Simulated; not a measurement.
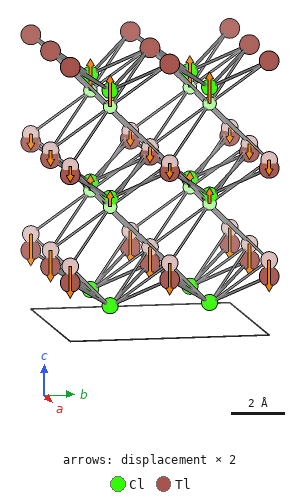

A relaxation of a slab of composition TlCl (cut from the Pm-3m phase). The starting structure is drawn faded, the final one solid; orange arrows show the displacements, magnified 2 times.

The picture is a ball-and-stick view of the 2 × 2 repeat of the cell, outlined in the plane, without the vacuum, seen slightly off an axis.

Case: (1 0 0) slab, atoms relaxed. The slab is the (1 0 0) face of TlCl.

All numbers below come from DFT r2SCAN, scalar-relativistic, plane waves, PAW. (plane-wave cutoff 500 eV; k-point mesh 7 × 7 × 1; occupations gaussian; smearing width 0.05 eV; no spin polarisation; dipole correction; atoms relaxed in a fixed cell; force threshold 0.02 eV/Å; at most 60 steps)

What happened in the run?

Answer. Over 6 accepted moves (7 points after the start) the energy falls by 1.170 eV per cell of the calculation. The largest force component goes from 1.2 to 0.0028 eV/Å. The line search rejected the trial step at point 6 of the run, counted from 0. The largest moves relative to the structure's centre, 0.63 Å, are those of Tl and Cl atoms. By element the largest moves are Tl 0.63 Å, Cl 0.62 Å. The cell doesn't change. Near-neighbour distances that change, for instance: Cl–Tl 3.323 → 3.947 Å, Cl–Tl 3.323 → 2.993 Å.

The r2SCAN relaxation behind this (6 atoms in its input) took 5.5 min of wall time on one thread (processor not recorded). The program was a development build.
